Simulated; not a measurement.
Consider GaF3.

```
Ga F
1.0
     5.01200    0.00000    0.00000
    -2.50600    4.34052    0.00000
     0.00000    0.00000   12.99000
Ga F
6 18
Direct
  0.00000 0.00000 0.00000
  0.66667 0.33333 0.33333
  0.33333 0.66667 0.66667
  0.33333 0.66667 0.16667
  0.00000 0.00000 0.50000
  0.66667 0.33333 0.83333
  0.05912 0.72578 0.08333
  0.72578 0.05912 0.41667
  0.39245 0.39245 0.75000
  0.27422 0.33333 0.08333
  0.94088 0.66667 0.41667
  0.60755 0.00000 0.75000
  0.66667 0.94088 0.08333
  0.33333 0.27422 0.41667
  0.00000 0.60755 0.75000
  0.60755 0.60755 0.25000
  0.27422 0.94088 0.58333
  0.94088 0.27422 0.91667
  0.39245 0.00000 0.25000
  0.05912 0.33333 0.58333
  0.72578 0.66667 0.91667
  0.00000 0.39245 0.25000
  0.66667 0.72578 0.58333
  0.33333 0.05912 0.91667
```

Space group R-3c; computed pressure about −3 GPa in this cell.

All numbers below come from DFT LDA, scalar-relativistic, plane waves, PAW.

> Predict the valence pseudo-density and electron localisation function between the atoms.

Ga–F (1.89 Å): ρ at the midpoint is about 0.66 e/Å³; the ELF peaks at about 0.80 in the valence shell of F, 0.6 Å from its nucleus, and is about 0.25 at the midpoint; no shared electron pair shows on this line.

> Metal or insulator at this level of theory?

It is gapped, with a Kohn–Sham gap of 5.0 eV on the k-point mesh, an upper bound to the gap of this method.

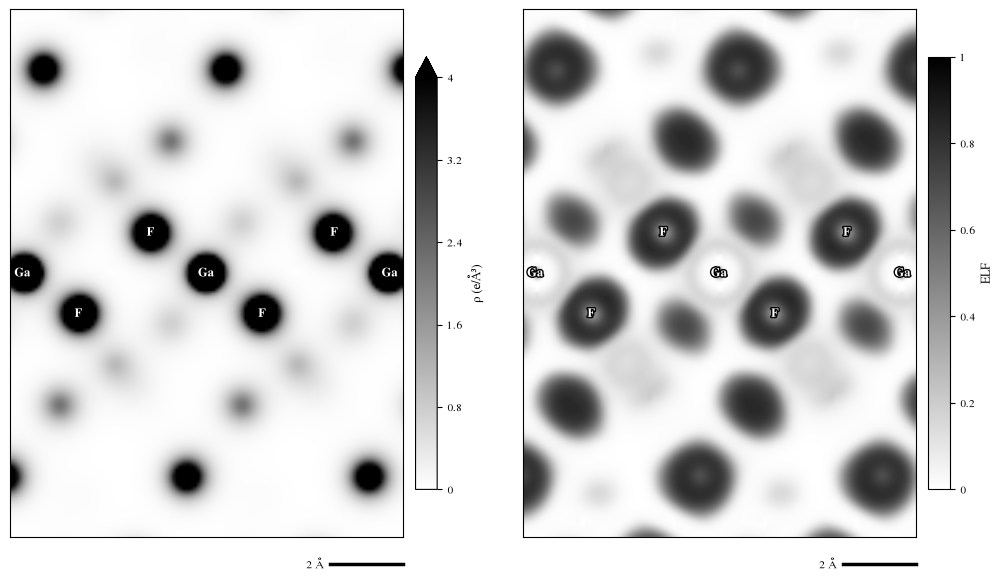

Computed valence pseudo-density and electron localisation function on the (011) plane of the conventional cell, in this order. Atoms just off the plane (Ga, 0.7 Å away and F, 0.3 Å away) can leave unmarked features too.

The LDA single point behind this (8 atoms in its input) took 10 s of wall time on 2 threads (processor not recorded). Command: `dft run input.yaml --threads 2 --pin off --max-ram 2560MiB --backend cpu --events-out ev --progress --plain --runs-dir out`. The program was a development build.
